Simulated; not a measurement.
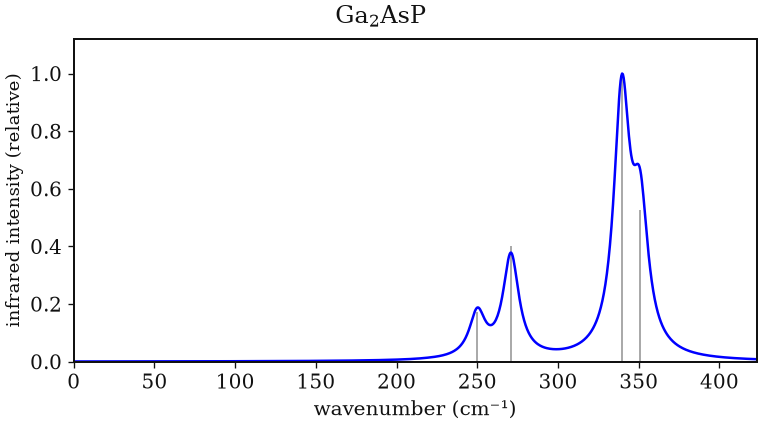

The picture above shows the infrared spectrum of the zone-centre phonons for Ga₂AsP, space group R3m (No. 160). Lines are broadened by Lorentzians of 12 cm⁻¹ full width; the spectrum is scaled to its strongest line. These are zero-field (TO) frequencies; inactive modes don't show.

Starting cell:
```
Ga P As
1.0
     1.96116    1.13228    6.40777
    -1.96116    1.13228    6.40777
     0.00000   -2.26455    6.40777
Ga P As
2 1 1
Cartesian
  0.0000 0.0000 19.1753
  0.0000 0.0000 9.6609
  0.0000 0.0000 12.0168
  0.0000 0.0000 2.3994
```

Method: perturbation theory at the zone centre of a relaxed insulator, optical modes (intensities summed over a level), dielectric tensors and Born charges, a negative frequency is imaginary, spin-unpolarised plane waves. Level: PBEsol.

- periodic directions: 3
- potentials: PAW
- wave cutoff: 420 eV
- k mesh: 6×6×6

Which are the strongest infrared lines?

Answer. The strongest infrared line is at 339.5 cm⁻¹, followed by 350.9 (53 % of it), 270.8 (40 % of it) and 250.0 (17 % of it).

Limits of the calculation: response not fully shown to be converged on the k mesh.

The PBEsol phonon run behind this took 3.2 min of wall time on 2 threads of Arm Neoverse V2, with a peak memory of 1.2 GiB. Launch command: `dft run input.yaml --threads 2 --pin off --max-ram 2211MiB --backend cpu --events-out ev --progress --plain --runs-dir out`. The host was shared, so the time is rough. The program was a development build.
